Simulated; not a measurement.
Read the following structure.

```yaml
crystal:
  lattice:
    - [8.82580, 0.00000, 0.00000]
    - [0.00000, 8.82580, 0.00000]
    - [0.00000, 0.00000, 8.79229]
  atoms:
    - { symbol: Sr, position: [0.50000, 0.50000, 0.50000] }
    - { symbol: Sr, position: [0.00000, 0.50000, 0.25000] }
    - { symbol: La, position: [0.25000, 0.62938, 0.87500] }
    - { symbol: La, position: [0.87062, 0.75000, 0.62500] }
    - { symbol: La, position: [0.25000, 0.87062, 0.37500] }
    - { symbol: La, position: [0.62938, 0.75000, 0.12500] }
    - { symbol: S, position: [0.67426, 0.42514, 0.19273] }
    - { symbol: S, position: [0.57486, 0.82574, 0.44273] }
    - { symbol: S, position: [0.92514, 0.82574, 0.30727] }
    - { symbol: S, position: [0.82574, 0.42514, 0.55727] }
    - { symbol: S, position: [0.82574, 0.07486, 0.69273] }
    - { symbol: S, position: [0.57486, 0.67426, 0.80727] }
    - { symbol: S, position: [0.67426, 0.07486, 0.05727] }
    - { symbol: S, position: [0.92514, 0.67426, 0.94273] }
    - { symbol: Sr, position: [0.00000, 0.00000, 0.00000] }
    - { symbol: Sr, position: [0.50000, 0.00000, 0.75000] }
    - { symbol: La, position: [0.75000, 0.12938, 0.37500] }
    - { symbol: La, position: [0.37062, 0.25000, 0.12500] }
    - { symbol: La, position: [0.75000, 0.37062, 0.87500] }
    - { symbol: La, position: [0.12938, 0.25000, 0.62500] }
    - { symbol: S, position: [0.17426, 0.92514, 0.69273] }
    - { symbol: S, position: [0.07486, 0.32574, 0.94273] }
    - { symbol: S, position: [0.42514, 0.32574, 0.80727] }
    - { symbol: S, position: [0.32574, 0.92514, 0.05727] }
    - { symbol: S, position: [0.32574, 0.57486, 0.19273] }
    - { symbol: S, position: [0.07486, 0.17426, 0.30727] }
    - { symbol: S, position: [0.17426, 0.57486, 0.55727] }
    - { symbol: S, position: [0.42514, 0.17426, 0.44273] }
```

What would you see if this were drawn?

Answer. Its composition is SrLa2S4. Symmetry: I-42d (No. 122), body-centred tetragonal lattice. Cell content 4 Sr, 8 La, 16 S; Z = 4. About every Sr there are eight S at 2.99 to 3.18 Å. Each La is bonded to eight S at 2.91 to 3.15 Å. The S atoms are each bonded to four La and two Sr in a distorted octahedral arrangement (2.91 to 3.15 Å to La, 2.99 to 3.18 Å to Sr). The bonds build a three-dimensional framework.

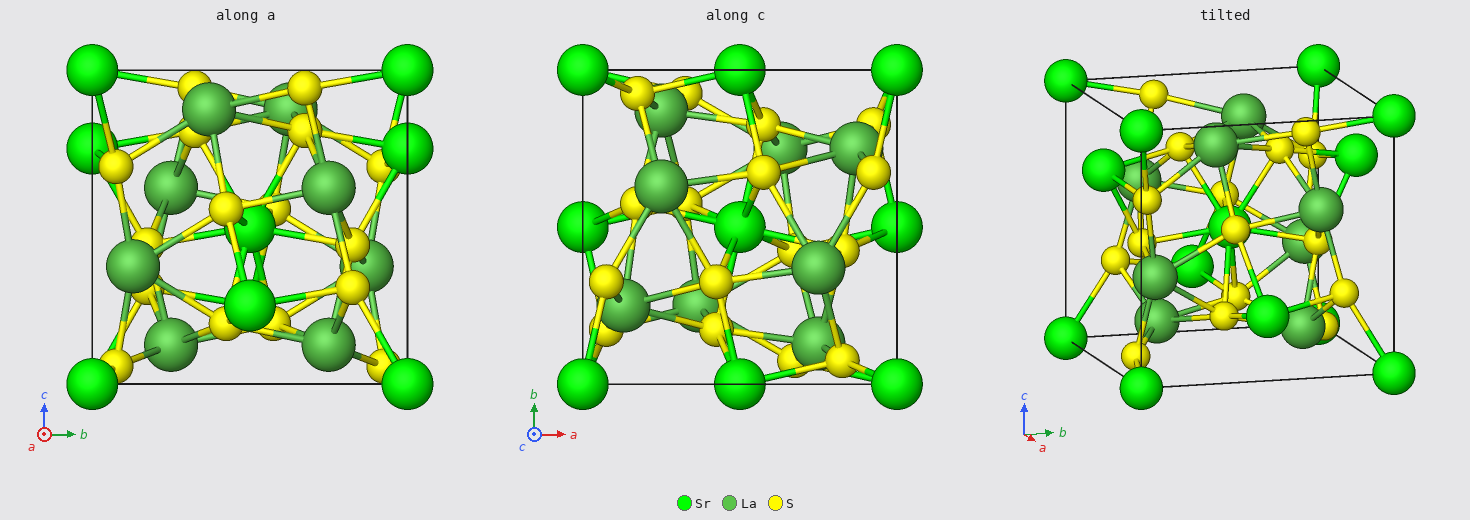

Ball-and-stick representation of a periodic structure, projected along the a axis, along the c axis and slightly off an axis. The edges of the conventional unit cell are marked.

The starting point was a structure listed in the Materials Project. Relaxation method: unnamed code, DFT, PBE, plane waves, PAW.

The PBE relaxation behind this (14 atoms in its input) needed 69 s of wall time on one NVIDIA H100 GPU, with 2 threads of AMD EPYC 7R13 (Zen 3). The host was shared with other jobs. The program was a development build.
